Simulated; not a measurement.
A series of calculations on Ga$_{2}$Os

## 1. Relaxation

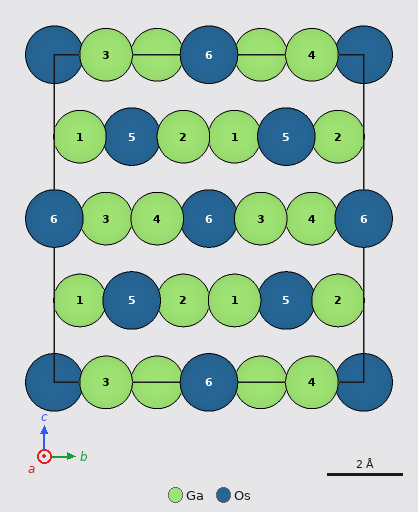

This is the input geometry for a relaxation of crystalline Ga₂Os (set up in Fddd). The picture is a spheres-only view of the conventional cell (4 times the calculation's cell), seen along the a axis. Lengths and directions refer to the drawn axes.

Case: relaxed at -2 GPa.

Level of theory: DFT PBEsol, scalar-relativistic, plane waves, PAW.

Input
```yaml
crystal:
  lattice:
    - [0.0, 4.1308086061, 4.37549664]
    - [2.3716942103, 0.0, 4.37549664]
    - [2.3716942103, 4.1308086061, 0.0]
  atoms:
    - { symbol: Ga, position: [0.0826471074, 0.4173528926, 0.0826471074] }
    - { symbol: Ga, position: [0.4173528926, 0.0826471074, 0.4173528926] }
    - { symbol: Ga, position: [0.1673528926, 0.8326471074, 0.1673528926] }
    - { symbol: Ga, position: [0.8326471074, 0.1673528926, 0.8326471074] }
    - { symbol: Os, position: [0.75, 0.75, 0.75] }
    - { symbol: Os, position: [0.5, 0.5, 0.5] }
basis:
  ecutwfc: 420
kpoints:
  mp_grid: { grid: [8, 8, 8] }
hamiltonian:
  xc: pbesol
scf:
  occupations: { method: gaussian, width: 0.02 }
output:
  forces: true
  stress: true
  eigenvalues: true
relax:
  adjacent_minimum: "off"
  f_tol: 0.008
  max_steps: 50
  cell: { stress_tol: 0.08, p_target: -2.0 }
```

Launched with:
```bash
dft run input.yaml --threads 1 --pin off --max-ram 2560MiB --backend cpu --events-out ev --progress --plain --runs-dir out
```

What does the optimiser find from here?

No atom moves by more than 0.005 Å relative to the cell. The volume changes by −0.9 %, with a 4.743 → 4.730 Å (−0.3 %), b 8.262 → 8.248 Å (−0.2 %), c 8.751 → 8.713 Å (−0.4 %). Some distances before and after: Ga1–Os6 2.580 → 2.570 Å, Ga1–Ga3 2.585 → 2.576 Å, Ga1–Ga2 2.737 → 2.728 Å, Ga1–Os5 2.745 → 2.739 Å. The space group stays Fddd (No. 70). After 3 accepted moves (4 points after the start) the energy has fallen by 14.2 meV per cell of the calculation. With the target pressure of -2 GPa, the enthalpy E + pV changes by −4.8 meV per cell of the calculation. The largest force component goes from 0.025 to 0.00041 eV/Å. The pressure goes from −3.80 to −2.00 GPa. At 1 point the geometry stayed and the basis and grid were re-selected for the new cell (energy shift of 0.3 meV per cell of the calculation at most each time).

## 2. Relaxation

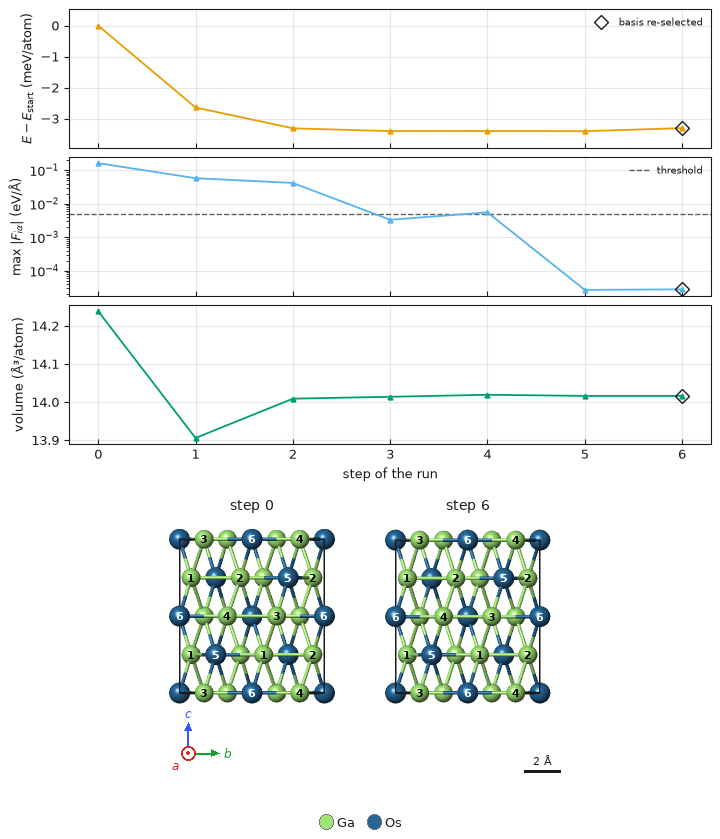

First and last geometry of a relaxation of crystalline Ga₂Os (set up in Fddd), with the history of the run. The picture is a ball-and-stick view of the conventional cell (4 times the calculation's cell), seen along the a axis. Lengths and directions refer to the drawn axes.

All numbers below come from DFT PBEsol, scalar-relativistic, plane waves, PAW.

The input:
```yaml
crystal:
  lattice:
    - [0.0, 4.121, 4.3735]
    - [2.37, 0.0, 4.3735]
    - [2.37, 4.121, 0.0]
  atoms:
    - { symbol: Ga, position: [0.08, 0.42, 0.08] }
    - { symbol: Ga, position: [0.42, 0.08, 0.42] }
    - { symbol: Ga, position: [0.17, 0.83, 0.17] }
    - { symbol: Ga, position: [0.83, 0.17, 0.83] }
    - { symbol: Os, position: [0.75, 0.75, 0.75] }
    - { symbol: Os, position: [0.5, 0.5, 0.5] }
basis:
  ecutwfc: 420
kpoints:
  mp_grid: { grid: [8, 8, 8] }
hamiltonian:
  xc: pbesol
scf:
  occupations: { method: gaussian, width: 0.02 }
output:
  forces: true
  stress: true
  eigenvalues: true
relax:
  adjacent_minimum: "off"
  f_tol: 0.005
  max_steps: 80
  cell: { stress_tol: 0.05 }
```

Command:
```bash
dft run input.yaml --threads 1 --pin off --max-ram 2560MiB --backend cpu --events-out ev --progress --plain --runs-dir out
```

**What do the curves and the structures tell?**

It converged. The largest moves relative to the cell, 0.022 Å, are those of Ga1, Ga2, Ga3 and Ga4. Ga4 goes along +b. Os stays in place. Cell: a 4.740 → 4.713 Å (−0.6 %), b 8.242 → 8.209 Å (−0.4 %), c 8.747 → 8.695 Å (−0.6 %). Volume −1.6 %. Among the contacts that change: Ga1–Ga2 2.802 → 2.748 Å, Ga1–Ga3 2.595 → 2.568 Å, Ga1–Os5 2.753 → 2.728 Å, Ga1–Os5 (another image) 2.720 → 2.731 Å. The space group stays Fddd (No. 70). After 5 accepted moves (6 points after the start) the energy has fallen by 3.3 meV per atom. Largest force component: 0.16 eV/Å at the start, under 0.0001 eV/Å at the end. Pressure: −2.92 GPa at the start and 0.00 GPa at the end. At 1 point the geometry stayed and the basis and grid were re-selected for the new cell (energy shift of 0.1 meV per atom at most each time). The run took 2.1 min on 1 thread of Intel(R) Xeon(R) Platinum 8488C (Sapphire Rapids), with other jobs on the host, peak memory 0.66 GiB.

```csv
step,"E − E(0), meV/atom","largest force component, eV/Å","pressure, GPa","volume, Å³/atom",note
0,0.00,0.1626,-2.92,14.238,
1,-2.64,0.0581,1.63,13.906,
2,-3.31,0.0418,0.12,14.009,
3,-3.40,0.0033,0.03,14.014,
4,-3.40,0.0056,-0.05,14.019,
5,-3.40,0.0000,0.00,14.016,
6,-3.30,0.0000,0.00,14.016,"same geometry, new basis"
```

## 3. A change

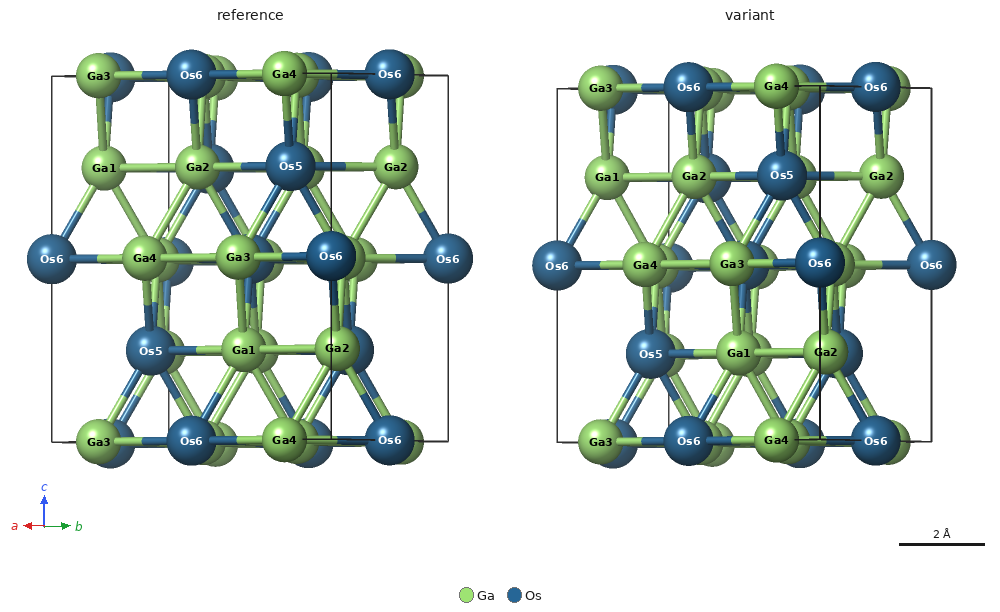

Left: crystalline Ga$_{2}$Os (set up in Fddd). Right: the same structure after one change, at the same scale. The picture is a ball-and-stick view of the conventional cell (4 times the calculation's cell), seen from a free direction. Lengths and directions refer to the drawn axes.

Theory: DFT PBEsol, scalar-relativistic, plane waves, PAW. (plane-wave cutoff 420 eV; k-point mesh 8 × 8 × 8; occupations gaussian; smearing width 0.02 eV; no spin polarisation)

The crystal is put under a hydrostatic pressure of 40 GPa. Cell and atoms are relaxed at that pressure.

Question: What does the change do?

Answer: The energy rises by 202 meV per atom. Pressure: 0.0 GPa before, 40.0 GPa after. Cell: a 4.713 → 4.498 Å (−4.6 %), b 8.209 → 7.722 Å (−5.9 %), c 8.695 → 8.401 Å (−3.4 %). Volume −13.3 %. The largest moves relative to the cell, 0.014 Å, are those of Ga1, Ga2, Ga3 and Ga4. Ga2 goes along −b. Os stays in place. Near-neighbour distances before and after: Ga–Ga 2.748 → 2.556 Å, Ga–Os 2.729 → 2.583 to 2.587 Å, Ga–Ga 2.719 → 2.600 Å, Ga–Ga 2.568 → 2.463 Å. The space group stays Fddd (No. 70).

## 4. Series

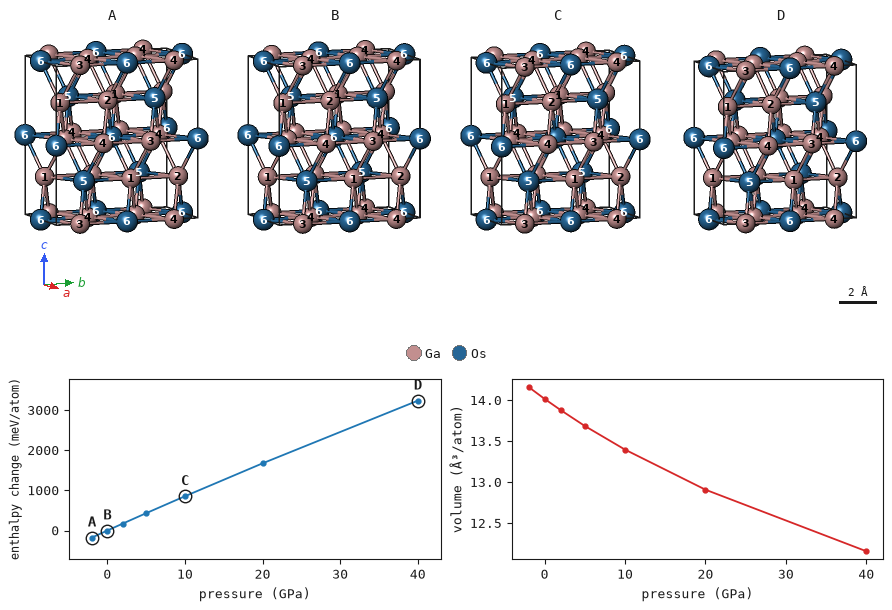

Members of a series of calculations on crystalline Ga₂Os (set up in Fddd), marked on the first curve. A ball-and-stick model of the conventional cell (4 times the calculation's cell), seen slightly off an axis. Lengths and directions refer to the drawn axes.

All numbers below come from DFT PBEsol, scalar-relativistic, plane waves, PAW. Set-up: plane-wave cutoff 420 eV; k-point mesh 8 × 8 × 8; occupations gaussian; smearing width 0.02 eV; no spin polarisation.

Q: How does the crystal respond to pressure?

A: The structure is relaxed at several pressures. A (pressure −2.0 GPa): enthalpy change −176 meV/atom, volume 14.16 Å³ per atom. B (pressure 0.0 GPa): enthalpy change 0.0 meV/atom, volume 14.02 Å³ per atom. C (pressure 10.0 GPa): enthalpy change 855 meV/atom, volume 13.40 Å³ per atom. D (pressure 40.0 GPa): enthalpy change 3237 meV/atom, volume 12.16 Å³ per atom. The rest compares A with D. The drawn cell changes as follows: a 4.730 → 4.498 Å (−4.9 %), b 8.248 → 7.722 Å (−6.4 %), c 8.713 → 8.401 Å (−3.6 %); the volume changes by −14.2 %. Some distances before and after: Ga–Ga 2.763 → 2.556 Å, Ga–Os 2.740 → 2.583 to 2.587 Å, Ga–Ga 2.728 → 2.600 Å.
